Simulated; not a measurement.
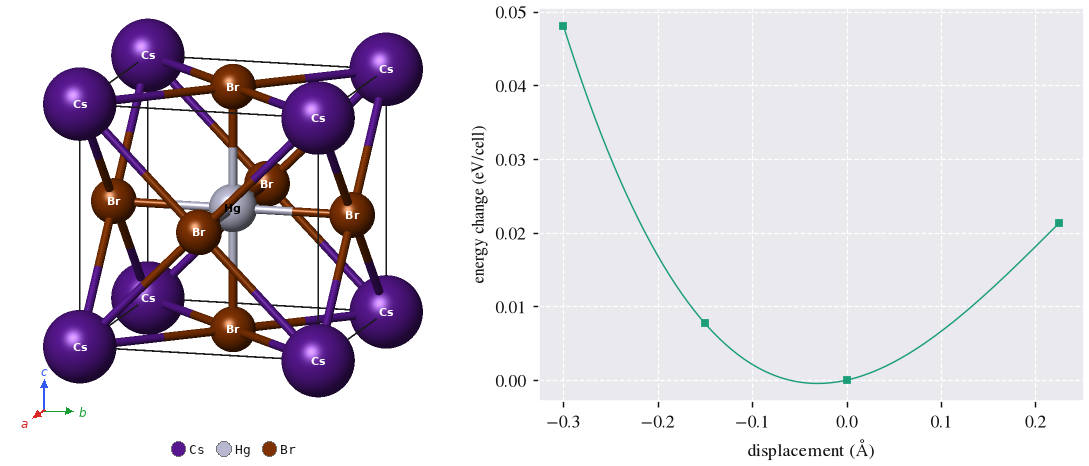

Plotted: energy change against displacement for CsHgBr₃, space group Pm-3m (No. 221). The cell is drawn beside the plot.

The given structure:
```
CELL_PARAMETERS angstrom
5.77000 0.00000 0.00000
0.00000 5.77000 0.00000
0.00000 0.00000 5.77000
ATOMIC_POSITIONS crystal
Cs 0.00000 0.00000 0.00000
Hg 0.50000 0.50000 0.50000
Br 0.00000 0.50000 0.50000
Br 0.50000 0.00000 0.50000
Br 0.50000 0.50000 0.00000
```

How it was computed, with an electronic-structure code: all atoms of one element of a crystal moved along a line, all else fixed, by plane-wave density functional theory with PAW datasets, free energies less that of the undisturbed cell; scalar-relativistic. Level: PBEsol, no spin polarisation.

wave cutoff 420 eV; k mesh 8×8×8; occupations Gaussian; smearing width 0.15 eV; k shift (0, 0, 0) (mesh steps); start as given; moved element Br; direction (0, 0, 1) (Cartesian unit vector).

Is the starting structure at a minimum along this coordinate?

Yes: the energy rises on both sides of the starting structure, which is therefore a minimum along this path.

Keep in mind: reference crystal is not relaxed.

Timing: 4 of the runs behind this (PBEsol single point; inputs of 5 atoms) took 14 to 39 s of wall time each, on one thread of Arm Neoverse V1 (where recorded). Some hosts were shared, so the times are rough. The program was a development build.
